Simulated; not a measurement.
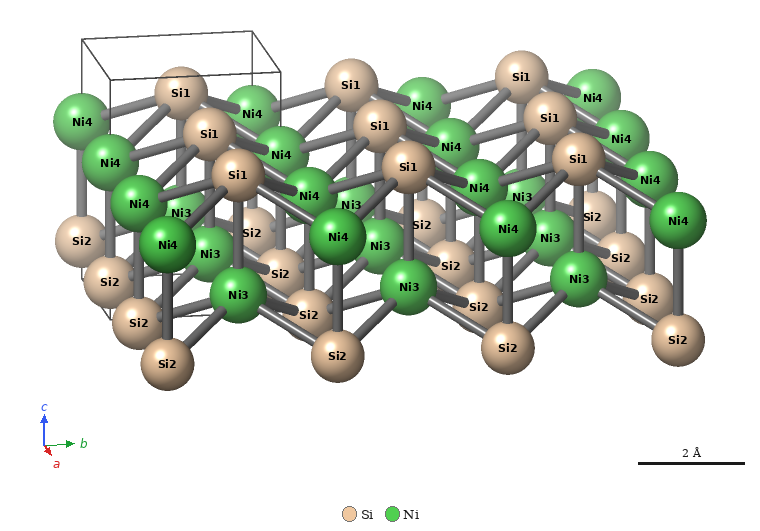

Fig. 1: The structure as given in the input (ball-and-stick view of the cell of the calculation, repeated 3 × 3 × 1, seen slightly off an axis; atoms are numbered from 1 in the order of the input). An atom can appear more than once, as a periodic image.

**Two runs on NiSi**

System: NiSi (Pmmn, 4 atoms in the cell).
Method of run A: DFT LDA, scalar-relativistic, plane waves, PAW, no spin polarisation.

The structure derives from an entry of the Crystallography Open Database. Text and figures count atoms from 1; the logs count them from 0 in places.

### Input file, run A
```yaml
crystal:
  lattice:
    - [3.02662, 0.0, 0.0]
    - [0.0, 3.2735, 0.0]
    - [0.0, 0.0, 4.69776]
  atoms:
    - { symbol: Si, position: [0.5, 0.5, 0.8423] }
    - { symbol: Si, position: [0.0, 0.0, 0.1577] }
    - { symbol: Ni, position: [0.5, 0.5, 0.34422] }
    - { symbol: Ni, position: [0.0, 0.0, 0.65578] }
basis:
  ecutwfc: 420
kpoints:
  mp_grid: { grid: [14, 12, 10] }
hamiltonian:
  xc: lda
scf:
  occupations: { method: gaussian, width: 0.1 }
output:
  forces: true
  stress: true
  eigenvalues: true
relax:
  adjacent_minimum: "off"
  f_tol: 0.01
  max_steps: 60
  cell: { stress_tol: 0.05 }
```

Command:
```bash
dft run input.yaml --threads 1 --pin off --max-ram 2560MiB --backend cpu --events-out ev --progress --plain --runs-dir out
```

Hardware: 1 thread of Arm Neoverse V1, 24 GiB of memory available, shared host.

### Output, shortened to warnings, some set-up lines, iterations and results (run A)
```
Basis set: ecut = 420 eV, 915 PW (Γ)
Symmetry: 8 space group operations
k-points: 336 of 1680
Initial density: superposition of atomic densities (neutral atoms: chi_scale 0, normalization atom), corrected by the library's trained network
[...]
SCF iter   1: F=—  HF=-12766.203297 eV  |F-HF|=—  |Δ(HF+E_count)|=         —  Δρ=1.19e-2  dr2=2.83e-2  ethr=1.77e-3  ⟨swp⟩=5.2  Hψ=38304  notcnv=0
SCF iter   2: F=—  HF=-12766.196107 eV  |F-HF|=—  |Δ(HF+E_count)|=   7.19e-3  Δρ=3.90e-3  dr2=6.85e-3  ethr=6.44e-5  ⟨swp⟩=2.4  Hψ=19372  notcnv=0  defer=87
SCF iter   3: F=—  HF=-12766.194728 eV  |F-HF|=—  |Δ(HF+E_count)|=   1.38e-3  Δρ=1.70e-3  dr2=2.09e-3  ethr=1.56e-5  ⟨swp⟩=1.0  Hψ=8840  notcnv=0  defer=87
SCF iter   4: F=—  HF=-12766.194204 eV  |F-HF|=—  |Δ(HF+E_count)|=   5.24e-4  Δρ=3.19e-4  dr2=5.96e-5  ethr=4.76e-6  ⟨swp⟩=2.2  Hψ=12963  notcnv=0  defer=87
SCF iter   5: F=—  HF=-12766.194194 eV  |F-HF|=—  |Δ(HF+E_count)|=   9.96e-6  Δρ=7.23e-5  dr2=3.34e-6  ethr=1.36e-7  ⟨swp⟩=2.3  Hψ=13241  notcnv=0  defer=87
[... 47 lines ...]
SCF iter   4: F=—  HF=-12766.271886 eV  |F-HF|=—  |Δ(HF+E_count)|=   4.58e-9  Δρ=1.12e-6  dr2=1.55e-10  ethr=1.43e-10  ⟨swp⟩=2.0  Hψ=12871  notcnv=0
SCF iter   5: F=—  HF=-12766.271886 eV  |F-HF|=—  |Δ(HF+E_count)|=   3.69e-9  Δρ=8.80e-7  dr2=2.79e-10  ethr=1.00e-12  ⟨swp⟩=2.0  Hψ=16505  notcnv=0
SCF iter   6: F=-12766.271886 eV  HF=-12766.271886 eV  |F-HF|=1.09e-11  |Δ(HF+E_count)|=  3.64e-12  Δρ=1.09e-7  dr2=6.36e-12  ethr=1.00e-12  ⟨swp⟩=3.0  Hψ=34350  notcnv=0
SCF 7 converged in 6 iterations: F = -12766.271886 eV  dr2 = 6.36e-12
relax step   7: F+E_penalty+E_count = -12766.27188646 eV  Δ(F+E_penalty+E_count) = +1.079e-3 eV  max|allowed force component| = 6.199e-4 eV/Å  Δτ_max = 0.0000 Å  P = -0.022 …
basis re-selected at this cell: Δ(F+E_penalty+E_count) = +1.079e-3 eV, ΔP = -0.019 GPa vs the last step (what re-selecting the basis moved, of the pressure what is left beyond the Pulay correction that the steps carried, after the strain that the cell walked since its last selection, with what the …
SCF converged after 6 iterations
Free energy (F): -12766.271886 eV
Harris-Foulkes:  -12766.271886 eV  (|F-HF|=1.09e-11)
Internal energy: -12766.266354 eV  (E = F + TS)
E sigma→0 (E₀):  -12766.269120 eV
Entropy (-TS):   -0.005532 eV (-1.383 meV/atom)
Fermi energy:    16.448695 eV
--- Per-component energies (eV) ---
  E_band       = -582.083210
  E_kinetic    = 663.743394
  E_local      = -8813.837092  (includes V_loc(G=0)·N_el)
  E_nonlocal   = 1329.641991
  E_hartree    = 3810.798413
  E_xc         = -286.096633
  E_vxc        = -322.867739  (∫ρ·V_xc dr)
  E_paw        = -4100.194912  (= ΣΔE_a)
  E_vpaw       = -1060.361763  (= ΣTr[D̂ρ^β])
  E_aug_tail   = 0.000901  (compensation charges beyond the density's cutoff)
  E_ewald      = -5371.359319
  E_core_change = 1.036902  (= ΣΔE_core)
  E_smearing   = -0.005532  (= −TS)
  E_closure    = 0.000000  (closes the sum)
  Σ components = -12766.271886   (vs F -12766.271886, Δ=0.00e0)
--- Forces (eV/Å), atoms counted from 1 ---
  atom   1  Si    -0.00000000    -0.00000000     0.00039986
  atom   2  Si     0.00000000     0.00000000    -0.00039986
  atom   3  Ni     0.00000000     0.00000000    -0.00061991
  atom   4  Ni    -0.00000000    -0.00000000     0.00061991
  max |Σ_I F_I| component: 1.08e-19 eV/Å
--- Stress (GPa, compression-positive) ---
       -0.019519      -0.000000       0.000000
       -0.000000      -0.027243       0.000000
        0.000000       0.000000      -0.018576
  P = ⅓ Tr σ = -0.0218 GPa (-0.218 kbar)
--- Relaxed structure (6 steps of the walk, 6 accepted, 1 SCFs on fresh bases) ---
  F+E_penalty+E_count = -12766.27188646 eV   max|allowed force component| = 6.199e-4 eV/Å   (the final SCF, on the basis selected at the relaxed cell)
  cell:  # Å, volume = 44.1880 Å³
    - [2.977638087962499, 3.342247919990626e-33, -3.565064359681167e-33]
[...]
```

For run B the input was changed thus:
```diff
-  ecutwfc: 420
+  ecutwfc: 500
-  xc: lda
+  xc: r2scan
```

What does this change do to the results?

The total energies belong to different methods, so their difference says nothing on which is more stable or more accurate. The volume per atom goes from 11.05 to 11.33 Å³. The functional changes from LDA to r2SCAN. The SCF takes 47 iterations over all geometry steps against 43. On the same kind of shared host run B took about 2.3 times as long.

### Output, shortened to warnings, some set-up lines, iterations and results (run B)
```
Basis set: ecut = 500 eV, 1189 PW (Γ), exchange–correlation on 96×96×144 points (64 copies of the dense FFT grid, shifted against one another)
Symmetry: 8 space group operations
k-points: 336 of 1680
Initial density: superposition of atomic densities (neutral atoms: chi_scale 0, normalization atom), corrected by the library's trained network
[...]
SCF iter   1: F=—  HF=-12970.247103 eV  |F-HF|=—  |Δ(HF+E_count)|=         —  Δρ=3.13e-2  dr2=4.04e-1  dr2_τ=1.12e-1  ethr=1.77e-3  ⟨swp⟩=5.3  Hψ=38799  notcnv=0
SCF iter   2: F=—  HF=-12970.383012 eV  |F-HF|=—  |Δ(HF+E_count)|=   1.36e-1  Δρ=2.54e-2  dr2=1.53e-1  dr2_τ=2.16e-3  ethr=9.18e-4  ⟨swp⟩=3.0  Hψ=17702  notcnv=0  defer=247
SCF iter   3: F=—  HF=-12970.354357 eV  |F-HF|=—  |Δ(HF+E_count)|=   2.87e-2  Δρ=8.01e-3  dr2=3.12e-2  dr2_τ=8.27e-5  ethr=3.49e-4  ⟨swp⟩=2.1  Hψ=13919  notcnv=0  defer=247
SCF iter   4: F=—  HF=-12970.350264 eV  |F-HF|=—  |Δ(HF+E_count)|=   4.09e-3  Δρ=2.30e-3  dr2=1.45e-3  dr2_τ=1.79e-5  ethr=7.09e-5  ⟨swp⟩=1.3  Hψ=12138  notcnv=0  defer=242
SCF iter   5: F=—  HF=-12970.350404 eV  |F-HF|=—  |Δ(HF+E_count)|=   1.40e-4  Δρ=1.59e-3  dr2=6.65e-4  dr2_τ=7.24e-6  ethr=3.28e-6  ⟨swp⟩=2.0  Hψ=15308  notcnv=0  defer=242
[... 51 lines ...]
SCF iter   5: F=—  HF=-12970.370062 eV  |F-HF|=—  |Δ(HF+E_count)|=   5.79e-8  Δρ=6.18e-6  dr2=1.22e-8  dr2_τ=2.63e-10  ethr=5.85e-11  ⟨swp⟩=2.0  Hψ=16268  notcnv=0
SCF iter   6: F=—  HF=-12970.370062 eV  |F-HF|=—  |Δ(HF+E_count)|=  7.40e-10  Δρ=7.61e-7  dr2=2.52e-10  dr2_τ=7.67e-12  ethr=2.76e-11  ⟨swp⟩=2.4  Hψ=13537  notcnv=0
SCF iter   7: F=-12970.370062 eV  HF=-12970.370062 eV  |F-HF|=1.46e-11  |Δ(HF+E_count)|=  1.51e-10  Δρ=1.92e-7  dr2=1.52e-11  dr2_τ=1.17e-12  ethr=1.00e-12  ⟨swp⟩=3.9  …
SCF 7 converged in 7 iterations: F = -12970.370062 eV  dr2 = 1.52e-11
relax step   7: F+E_penalty+E_count = -12970.37006208 eV  Δ(F+E_penalty+E_count) = +7.546e-4 eV  max|allowed force component| = 7.132e-4 eV/Å  Δτ_max = 0.0000 Å  P = -0.018 …
basis re-selected at this cell: Δ(F+E_penalty+E_count) = +7.546e-4 eV, ΔP = -0.017 GPa vs the last step (what re-selecting the basis moved, of the pressure what is left beyond the Pulay correction that the steps carried, after the strain that the cell walked since its last selection, with what the …
SCF converged after 7 iterations
Free energy (F): -12970.370062 eV
Harris-Foulkes:  -12970.370062 eV  (|F-HF|=1.46e-11)
Internal energy: -12970.364380 eV  (E = F + TS)
E sigma→0 (E₀):  -12970.367221 eV
Entropy (-TS):   -0.005682 eV (-1.420 meV/atom)
Fermi energy:    16.170353 eV
--- Per-component energies (eV) ---
  E_band       = -644.072946
  E_kinetic    = 658.703402
  E_local      = -8885.470225  (includes V_loc(G=0)·N_el)
  E_nonlocal   = 1329.024250
  E_hartree    = 3852.627375
  E_xc         = -265.863311
  E_vxc        = -342.561243  (∫ρ·V_xc dr)
  E_paw        = -4329.887361  (= ΣΔE_a)
  E_vpaw       = -1131.424481  (= ΣTr[D̂ρ^β])
  E_aug_tail   = 0.000503  (compensation charges beyond the density's cutoff)
  E_vtau       = 22.400142  (kinetic-family band-sum trace: ∫τ·v_τ [+ j·A + Jᵃ·Aᵃ] dr)
  E_ewald      = -5328.746011
  E_core_change = -0.753003  (= ΣΔE_core)
  E_smearing   = -0.005682  (= −TS)
  E_closure    = -0.000000  (closes the sum)
  Σ components = -12970.370062   (vs F -12970.370062, Δ=0.00e0)
--- Forces (eV/Å), atoms counted from 1 ---
  atom   1  Si     0.00000000    -0.00000000    -0.00071321
  atom   2  Si     0.00000000     0.00000000     0.00071321
  atom   3  Ni     0.00000000     0.00000000     0.00052658
  atom   4  Ni     0.00000000    -0.00000000    -0.00052658
  max |Σ_I F_I| component: 0.00e0 eV/Å
--- Stress (GPa, compression-positive) ---
       -0.025671      -0.000000       0.000000
       -0.000000      -0.014213       0.000000
        0.000000       0.000000      -0.012647
  P = ⅓ Tr σ = -0.0175 GPa (-0.175 kbar)
--- Relaxed structure (6 steps of the walk, 6 accepted, 1 SCFs on fresh bases) ---
  F+E_penalty+E_count = -12970.37006208 eV   max|allowed force component| = 7.132e-4 eV/Å   (the final SCF, on the basis selected at the relaxed cell)
  cell:  # Å, volume = 45.3125 Å³
    - [2.9864549416639172, -2.83588161317482e-34, -1.944580559826091e-33]
    - [-3.0672116121134865e-34, 3.250556386686469, -1.5773993256315733e-33]
[...]
```

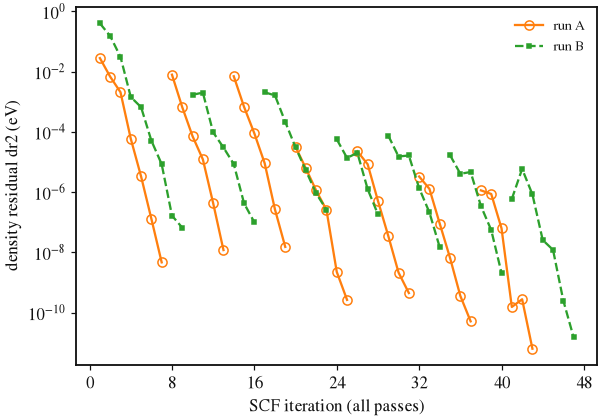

Fig. 2: Convergence of the two runs: density residual dr2 against the SCF iteration. A break in a curve parts two SCF passes. Run A takes 43 iterations in all, and run B takes 47.

### The two runs side by side

| quantity | run A | run B |
| --- | --- | --- |
| outcome | converged | converged |
| free energy per atom (eV) | −3191.5680 | −3242.5925 |
| energy per atom, smearing taken to zero (eV) | −3191.5673 | −3242.5918 |
| gap on the mesh (eV) | 0.00 | 0.00 |
| pressure (GPa) | −0.02 | −0.02 |
| volume per atom (Å³) | 11.05 | 11.33 |
| largest force (eV/Å) | 0.001 | 0.001 |
| SCF iterations | 43 | 47 |
| irreducible k-points | 336 | 336 |
| wall time (shared host) | 2.7 min | 6.2 min |

For both runs: The run has no spin polarisation, so a magnetic state may lie lower.
